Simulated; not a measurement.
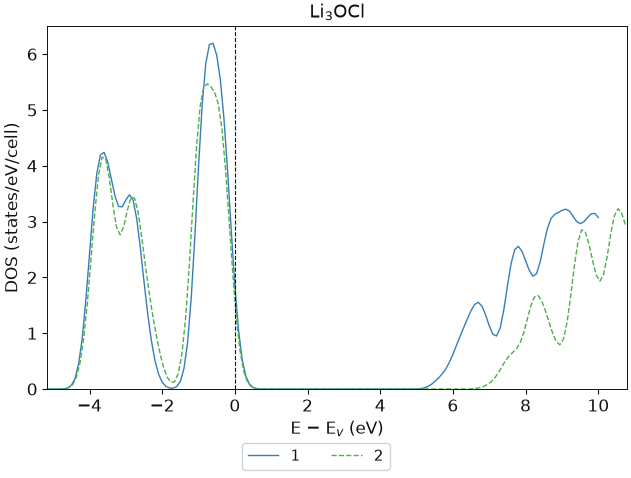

Total densities of states of cubic antiperovskite-type Li$_{3}$OCl, space group Pm-3m (No. 221), 5 atoms in the cell (cubic a = 3.908 Å), by two methods on the same cell. The DOS curves are built from the levels of the k mesh with Gaussians 0.55 eV wide, which also blur the band edges; ripples of that width can come from the mesh. Each is counted from its own valence-band top.

Which curve is which? The methods: r2SCAN, PBE0.

Answer. 1 is r2SCAN; 2 is PBE0. r2SCAN gives a gap of 5.49 eV and PBE0 gives a gap of 7.00 eV.

Settings. r2SCAN: built-in PAW, no spin polarisation, no spin-orbit coupling, 7×7×7 k mesh, 500 eV cutoff, Fermi-Dirac smearing of 0.05 eV. PBE0: built-in PAW, no spin polarisation, no spin-orbit coupling, 6×6×6 k mesh, 420 eV cutoff, Fermi-Dirac smearing of 0.05 eV.

Gaps are the smallest over all k points computed. The PAW data sets were made with another functional. The cell comes from a database of computed structures, and whether it is the stable form of this composition wasn't checked. LDA, GGA and most meta-GGA functionals understate gaps.

Wall-clock times with 5 atoms in the input: r2SCAN band structure, 7 s on one thread of Intel Xeon at 2.3 GHz; PBE0 band structure, 51 s on one NVIDIA H100 GPU, with 2 threads of AMD EPYC 7R13 (Zen 3). This isn't a like-for-like benchmark. The hosts were shared, and the program was a development build.
